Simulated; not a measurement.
## Run report: C32O, nudged elastic band (part 3 of 3)

C32O (defect cell, 33 atoms in the cell); DFT PBE+D3(BJ), scalar-relativistic, plane waves, PAW, no spin polarisation; cutoff 420 eV, 4×4×4 k-mesh, Gaussian smearing of 0.1 eV. The structure derives from a Materials Project entry. It belongs to a series of runs on one base structure; here: climbing-image band for the jump of O by 0.86 A.

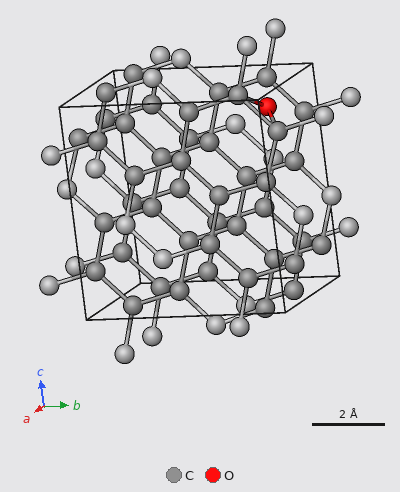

The input geometry (ball-and-stick view of the cell of the calculation, seen slightly off an axis; neighbours outside the cell are drawn fainter). An atom can appear more than once, as a periodic image.

The last band as extended XYZ (Å, eV, eV/Å)
```
33
Lattice="0.0000 0.0000 7.1349 1.2324 6.4036 3.5674 -6.1618 2.1345 3.5674" Properties=species:S:1:pos:R:3:forces:R:3 image=0 energy=-8598.07571
C    -3.6964    3.5538    3.5395   -0.0020  -0.0012  -0.0018
C    -3.6987    3.5740    7.2142   -0.0050   0.0000  -0.0007
C    -4.9314    5.6953    7.0460   -0.0003  -0.0002   0.0005
C    -4.9390    5.6468   10.7720   -0.0010  -0.0027  -0.0009
C     0.0049    1.4086    7.1348   -0.0004  -0.0017  -0.0008
C     0.0061    1.4304    3.5974    0.0013   0.0002   0.0031
C    -1.2334    3.5569    3.5361   -0.0035  -0.0022  -0.0006
C    -1.2422    3.5519    7.2206   -0.0045  -0.0032   0.0011
C    -2.4553    5.6936   10.7322    0.0001   0.0003   0.0034
C    -2.4748    5.7035    7.1348   -0.0021   0.0000  -0.0007
C    -3.6976    7.8263    6.9558    0.0007  -0.0002  -0.0007
C    -3.6648    7.8452   10.5959    0.0088   0.0044  -0.0023
C     0.0018    5.6887    3.4786   -0.0006  -0.0003   0.0006
C    -0.0439    5.7064    7.2046   -0.0035   0.0009  -0.0010
C    -2.4676    1.4255    3.5395   -0.0001  -0.0016  -0.0015
C    -2.4512    1.4133    7.2142   -0.0025  -0.0026  -0.0005
C    -2.4637    2.8466    3.5361    0.0029   0.0022  -0.0010
C    -2.4550    2.8517    7.2208    0.0050   0.0014   0.0007
C    -3.7020    4.9949    7.1349    0.0009   0.0017  -0.0009
C    -3.7032    4.9731   10.7321   -0.0012   0.0011   0.0035
C    -4.9276    2.8428   10.6133    0.0003   0.0006   0.0009
C    -4.9200    2.8912    7.2050    0.0007   0.0026  -0.0010
C    -0.0007    2.8497    3.5395    0.0027  -0.0010  -0.0014
C     0.0015    2.8295    7.2140    0.0048   0.0008  -0.0006
C    -1.2295    4.9780    3.5395    0.0018   0.0032  -0.0014
C    -1.2459    4.9902    7.2139    0.0033   0.0039  -0.0006
C    -2.4666    7.1184    7.0459   -0.0003   0.0002   0.0007
C    -2.4209    7.1006   10.7724    0.0020  -0.0002  -0.0009
C    -4.9290    7.1154    6.9559   -0.0015  -0.0007  -0.0013
C    -4.9619    7.0964   10.5956   -0.0061  -0.0035  -0.0012
C    -1.2418    0.7099    3.5973   -0.0010  -0.0019   0.0032
C    -1.2224    0.7000    7.1349    0.0018  -0.0002  -0.0011
O     0.6165   -1.0672    2.2127   -0.0015  -0.0002   0.0050
33
Lattice="0.0000 0.0000 7.1349 1.2324 6.4036 3.5674 -6.1618 2.1345 3.5674" Properties=species:S:1:pos:R:3:forces:R:3 image=1 energy=-8597.92838
C    -3.6964    3.5573    3.5488    0.0099  -0.0445   0.0352
C    -3.7006    3.5677    7.1756   -0.0033   0.0347   0.0568
C    -4.9313    5.6920    7.0799    0.0094   0.0562  -0.0381
C    -4.9369    5.6561   10.7585   -0.0245  -0.1463  -0.0280
C     0.0033    1.4141    7.1256   -0.0011  -0.0560   0.0480
C     0.0059    1.4275    3.5947    0.0159   0.0236   0.0139
C    -1.2344    3.5564    3.5451    0.0229   0.0132   0.0094
C    -1.2418    3.5521    7.1691   -0.0210  -0.0121   0.0210
C    -2.4579    5.6949   10.7296    0.0284   0.0020   0.0139
C    -2.4708    5.6994    7.1256   -0.0490   0.0271   0.0480
C    -3.6961    7.8271    7.0392   -0.0127  -0.0073  -0.4695
C    -3.6768    7.8383   10.6043    0.0723   0.0418  -0.6740
C    -0.0010    5.6905    3.5124    0.0533  -0.0200  -0.0381
C    -0.0349    5.7036    7.1911   -0.1389   0.0519  -0.0280
C    -2.4646    1.4237    3.5488   -0.0336   0.0308   0.0352
C    -2.4577    1.4149    7.1756    0.0284  -0.0203   0.0568
C    -2.4628    2.8472    3.5451   -0.0229  -0.0132   0.0094
C    -2.4554    2.8514    7.1691    0.0210   0.0122   0.0210
C    -3.7004    4.9894    7.1257    0.0011   0.0560   0.0480
C    -3.7030    4.9760   10.7296   -0.0159  -0.0236   0.0139
C    -4.9276    2.8461   10.6473   -0.0094  -0.0562  -0.0381
C    -4.9220    2.8820    7.1911    0.0247   0.1464  -0.0279
C    -0.0007    2.8463    3.5489   -0.0100   0.0446   0.0352
C     0.0035    2.8359    7.1756    0.0033  -0.0347   0.0568
C    -1.2325    4.9798    3.5489    0.0336  -0.0309   0.0352
C    -1.2394    4.9886    7.1756   -0.0284   0.0202   0.0568
C    -2.4638    7.1166    7.0798   -0.0533   0.0200  -0.0381
C    -2.4299    7.1035   10.7585    0.1392  -0.0519  -0.0279
C    -4.9305    7.1145    7.0392    0.0127   0.0073  -0.4694
C    -4.9498    7.1034   10.6043   -0.0725  -0.0418  -0.6741
C    -1.2393    0.7087    3.5947   -0.0283  -0.0019   0.0139
C    -1.2263    0.7042    7.1257    0.0490  -0.0270   0.0480
O     0.6162   -1.0673    2.1252   -0.0003  -0.0002   1.8744
33
Lattice="0.0000 0.0000 7.1349 1.2324 6.4036 3.5674 -6.1618 2.1345 3.5674" Properties=species:S:1:pos:R:3:forces:R:3 image=2 energy=-8597.31192
C    -3.6965    3.5603    3.5435    0.0249  -0.0193   0.0348
C    -3.6996    3.5638    7.1681   -0.0419   0.0186   0.0364
C    -4.9322    5.6855    7.0808    0.0192   0.1235   0.0005
C    -4.9348    5.6681   10.7591   -0.0334  -0.1586  -0.0244
C     0.0030    1.4188    7.1192   -0.0174  -0.0422   0.0362
C     0.0052    1.4242    3.5911    0.0280   0.0396   0.0185
C    -1.2354    3.5558    3.5423    0.0397   0.0229   0.0010
C    -1.2396    3.5533    7.1647   -0.0505  -0.0292   0.0033
C    -2.4611    5.6959   10.7260    0.0483   0.0044   0.0185
C    -2.4669    5.6968    7.1192   -0.0453   0.0061   0.0362
C    -3.6915    7.8298    7.0791   -0.0463  -0.0268  -0.5862
C    -3.6842    7.8340   10.6629    0.0037   0.0021  -0.9108
C    -0.0070    5.6929    3.5134    0.1165  -0.0452   0.0005
C    -0.0234    5.6994    7.1917   -0.1541   0.0503  -0.0244
C    -2.4620    1.4221    3.5435   -0.0042   0.0313   0.0348
C    -2.4606    1.4177    7.1681   -0.0048  -0.0455   0.0364
C    -2.4617    2.8478    3.5423   -0.0397  -0.0229   0.0010
C    -2.4575    2.8502    7.1647    0.0506   0.0292   0.0033
C    -3.7001    4.9848    7.1192    0.0174   0.0423   0.0361
C    -3.7023    4.9793   10.7259   -0.0280  -0.0396   0.0185
C    -4.9268    2.8525   10.6482   -0.0191  -0.1235   0.0005
C    -4.9242    2.8700    7.1917    0.0336   0.1587  -0.0244
C    -0.0006    2.8432    3.5435   -0.0250   0.0193   0.0348
C     0.0025    2.8398    7.1680    0.0418  -0.0186   0.0363
C    -1.2351    4.9814    3.5435    0.0043  -0.0313   0.0348
C    -1.2365    4.9859    7.1680    0.0049   0.0456   0.0363
C    -2.4577    7.1142    7.0808   -0.1165   0.0452   0.0005
C    -2.4413    7.1077   10.7591    0.1542  -0.0503  -0.0244
C    -4.9351    7.1118    7.0791    0.0463   0.0267  -0.5862
C    -4.9424    7.1076   10.6629   -0.0038  -0.0022  -0.9103
C    -1.2361    0.7076    3.5911   -0.0483  -0.0044   0.0185
C    -1.2302    0.7067    7.1192    0.0453  -0.0061   0.0361
O     0.6162   -1.0672    1.9563   -0.0001  -0.0001   2.5772
33
Lattice="0.0000 0.0000 7.1349 1.2324 6.4036 3.5674 -6.1618 2.1345 3.5674" Properties=species:S:1:pos:R:3:forces:R:3 image=4 energy=-8597.31192
C    -3.6996    3.5638    3.5342   -0.0419   0.0186  -0.0364
C    -3.6965    3.5603    7.1588    0.0249  -0.0193  -0.0348
C    -4.9348    5.6681    7.0780   -0.0334  -0.1586   0.0244
C    -4.9322    5.6855   10.7563    0.0192   0.1235  -0.0005
C     0.0052    1.4242    7.1112    0.0280   0.0396  -0.0185
C     0.0030    1.4188    3.5831   -0.0174  -0.0422  -0.0362
C    -1.2396    3.5533    3.5376   -0.0505  -0.0292  -0.0033
C    -1.2354    3.5558    7.1600    0.0397   0.0229  -0.0010
C    -2.4669    5.6968   10.7179   -0.0453   0.0061  -0.0362
C    -2.4611    5.6959    7.1112    0.0483   0.0044  -0.0185
C    -3.6842    7.8340    7.1742    0.0037   0.0021   0.9108
C    -3.6915    7.8298   10.7581   -0.0463  -0.0268   0.5862
C    -0.0234    5.6994    3.5106   -0.1541   0.0503   0.0244
C    -0.0070    5.6929    7.1889    0.1165  -0.0452  -0.0005
C    -2.4606    1.4177    3.5342   -0.0048  -0.0455  -0.0364
C    -2.4620    1.4221    7.1588   -0.0042   0.0313  -0.0348
C    -2.4575    2.8502    3.5376    0.0506   0.0292  -0.0033
C    -2.4617    2.8478    7.1600   -0.0397  -0.0229  -0.0010
C    -3.7023    4.9793    7.1112   -0.0280  -0.0396  -0.0185
C    -3.7001    4.9848   10.7179    0.0174   0.0423  -0.0361
C    -4.9242    2.8700   10.6454    0.0336   0.1587   0.0244
C    -4.9268    2.8525    7.1889   -0.0191  -0.1235  -0.0005
C     0.0025    2.8398    3.5342    0.0418  -0.0186  -0.0363
C    -0.0006    2.8432    7.1588   -0.0250   0.0193  -0.0348
C    -1.2365    4.9859    3.5342    0.0049   0.0456  -0.0363
C    -1.2351    4.9814    7.1588    0.0043  -0.0313  -0.0348
C    -2.4413    7.1077    7.0780    0.1542  -0.0503   0.0244
C    -2.4577    7.1142   10.7563   -0.1165   0.0452  -0.0005
C    -4.9424    7.1076    7.1742   -0.0038  -0.0022   0.9103
C    -4.9351    7.1118   10.7581    0.0463   0.0267   0.5862
C    -1.2302    0.7067    3.5831    0.0453  -0.0061  -0.0361
C    -1.2361    0.7076    7.1112   -0.0483  -0.0044  -0.0185
O     0.6162   -1.0672    1.6111   -0.0001  -0.0001  -2.5772
33
Lattice="0.0000 0.0000 7.1349 1.2324 6.4036 3.5674 -6.1618 2.1345 3.5674" Properties=species:S:1:pos:R:3:forces:R:3 image=5 energy=-8597.92838
C    -3.7006    3.5677    3.5267   -0.0033   0.0347  -0.0568
C    -3.6964    3.5573    7.1534    0.0099  -0.0445  -0.0352
C    -4.9369    5.6561    7.0787   -0.0245  -0.1463   0.0280
C    -4.9313    5.6920   10.7573    0.0094   0.0562   0.0381
C     0.0059    1.4275    7.1076    0.0159   0.0236  -0.0139
C     0.0033    1.4141    3.5766   -0.0011  -0.0560  -0.0480
C    -1.2418    3.5521    3.5332   -0.0210  -0.0121  -0.0210
C    -1.2344    3.5564    7.1572    0.0229   0.0132  -0.0094
C    -2.4708    5.6994   10.7115   -0.0490   0.0271  -0.0480
C    -2.4579    5.6949    7.1076    0.0284   0.0020  -0.0139
C    -3.6768    7.8383    7.2328    0.0723   0.0418   0.6740
C    -3.6961    7.8271   10.7979   -0.0127  -0.0073   0.4695
C    -0.0349    5.7036    3.5112   -0.1389   0.0519   0.0280
C    -0.0010    5.6905    7.1898    0.0533  -0.0200   0.0381
C    -2.4577    1.4149    3.5267    0.0284  -0.0203  -0.0568
C    -2.4646    1.4237    7.1534   -0.0336   0.0308  -0.0352
C    -2.4554    2.8514    3.5332    0.0210   0.0122  -0.0210
C    -2.4628    2.8472    7.1572   -0.0229  -0.0132  -0.0094
C    -3.7030    4.9760    7.1076   -0.0159  -0.0236  -0.0139
C    -3.7004    4.9894   10.7115    0.0011   0.0560  -0.0480
C    -4.9220    2.8820   10.6461    0.0247   0.1464   0.0279
C    -4.9276    2.8461    7.1899   -0.0094  -0.0562   0.0381
C     0.0035    2.8359    3.5267    0.0033  -0.0347  -0.0568
C    -0.0007    2.8463    7.1534   -0.0100   0.0446  -0.0352
C    -1.2394    4.9886    3.5267   -0.0284   0.0202  -0.0568
C    -1.2325    4.9798    7.1534    0.0336  -0.0309  -0.0352
C    -2.4299    7.1035    7.0786    0.1392  -0.0519   0.0279
C    -2.4638    7.1166   10.7573   -0.0533   0.0199   0.0381
C    -4.9498    7.1034    7.2328   -0.0725  -0.0418   0.6741
C    -4.9305    7.1145   10.7979    0.0127   0.0073   0.4694
C    -1.2263    0.7042    3.5766    0.0490  -0.0270  -0.0480
C    -1.2393    0.7087    7.1076   -0.0283  -0.0019  -0.0139
O     0.6162   -1.0673    1.4422   -0.0003  -0.0002  -1.8744
33
Lattice="0.0000 0.0000 7.1349 1.2324 6.4036 3.5674 -6.1618 2.1345 3.5674" Properties=species:S:1:pos:R:3:forces:R:3 image=6 energy=-8598.07571
C    -3.6987    3.5740    3.4881   -0.0050   0.0000   0.0007
C    -3.6964    3.5538    7.1628   -0.0020  -0.0012   0.0018
C    -4.9390    5.6468    7.0651   -0.0010  -0.0027   0.0009
C    -4.9314    5.6953   10.7911   -0.0003  -0.0002  -0.0005
C     0.0061    1.4304    7.1049    0.0013   0.0002  -0.0031
C     0.0049    1.4086    3.5675   -0.0004  -0.0017   0.0008
C    -1.2422    3.5519    3.4816   -0.0045  -0.0032  -0.0011
C    -1.2334    3.5569    7.1662   -0.0035  -0.0022   0.0006
C    -2.4748    5.7035   10.7024   -0.0021   0.0000   0.0007
C    -2.4553    5.6936    7.1049    0.0001   0.0003  -0.0034
C    -3.6648    7.8452    7.2412    0.0088   0.0044   0.0023
C    -3.6976    7.8263   10.8813    0.0007  -0.0002   0.0007
C    -0.0439    5.7064    3.4977   -0.0035   0.0009   0.0010
C     0.0018    5.6887    7.2237   -0.0006  -0.0003  -0.0006
C    -2.4512    1.4133    3.4881   -0.0025  -0.0026   0.0005
C    -2.4676    1.4255    7.1628   -0.0001  -0.0016   0.0015
C    -2.4550    2.8517    3.4815    0.0050   0.0014  -0.0007
C    -2.4637    2.8466    7.1662    0.0029   0.0022   0.0010
C    -3.7032    4.9731    7.1050   -0.0012   0.0011  -0.0035
C    -3.7020    4.9949   10.7022    0.0009   0.0017   0.0009
C    -4.9200    2.8912   10.6322    0.0007   0.0026   0.0010
C    -4.9276    2.8428    7.2238    0.0003   0.0006  -0.0009
C     0.0015    2.8295    3.4883    0.0048   0.0008   0.0006
C    -0.0007    2.8497    7.1627    0.0027  -0.0010   0.0014
C    -1.2459    4.9902    3.4883    0.0033   0.0039   0.0006
C    -1.2295    4.9780    7.1628    0.0018   0.0032   0.0014
C    -2.4209    7.1006    7.0648    0.0020  -0.0002   0.0009
C    -2.4666    7.1184   10.7912   -0.0003   0.0002  -0.0007
C    -4.9619    7.0964    7.2416   -0.0061  -0.0035   0.0012
C    -4.9290    7.1154   10.8812   -0.0015  -0.0007   0.0013
C    -1.2224    0.7000    3.5674    0.0018  -0.0002   0.0011
C    -1.2418    0.7099    7.1050   -0.0010  -0.0019  -0.0032
O     0.6165   -1.0672    1.3547   -0.0015  -0.0002  -0.0050
```

Results in brief

```csv
quantity,value
outcome,converged
"highest image above the start",1.100 eV
"highest image above the end",1.100 eV
electrons treated,134
wall time,23 min (CPU time 63 min)
peak memory,4.3 GiB
```

Notes

Whether the highest image is a saddle point, and of what order, was not checked.
